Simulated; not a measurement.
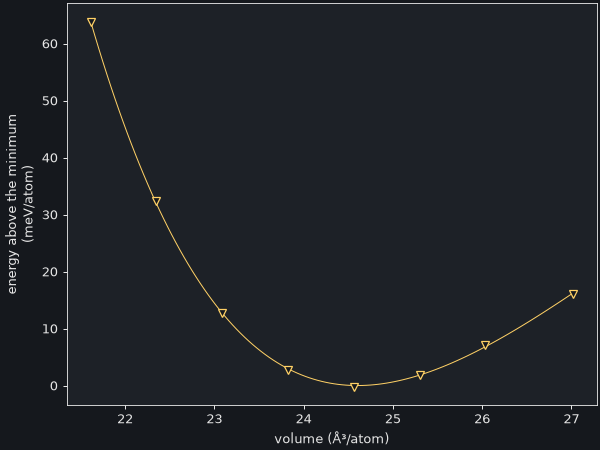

The picture above shows the energy above the minimum against volume.

Calculation: third-order Birch-Murnaghan fit to density functional energies at scaled volumes of the given relaxed cell, shape and atoms relaxed at each volume (as far as symmetry leaves them free); energies count from the fitted minimum; plane waves with PAW datasets, Γ-centred k mesh. Level: PBE with D3(BJ), no spin polarisation.

For which of these solids was it computed?
A. ZrBr, R-3m (No. 166)
B. ZrSiTe, P4/nmm (No. 129)
C. Bi, R-3m (No. 166)

A, ZrBr: energy above the minimum from −0.2 meV/atom to 63.7 meV/atom, V0 24.6 Å³/atom, B0 33.6 GPa. The others give: ZrSiTe, energy above the minimum from −0.1 meV/atom to 87.7 meV/atom, V0 20.75 Å³/atom, B0 62.5 GPa; Bi, energy above the minimum from −0.1 meV/atom to 81.9 meV/atom, V0 34.59 Å³/atom, B0 37.7 GPa.

For ZrBr, limits of the calculation: pressure derivative unusual.

For ZrSiTe, limits of the calculation: pressure derivative unusual.

Timing: 23 of the runs behind this (inputs of 2 to 6 atoms) took 20 s to 3.2 min of wall time each (median 2.1 min), on one thread of various Arm Neoverse and Intel Xeon processors (where recorded). Some hosts were shared, and the program was a development build.
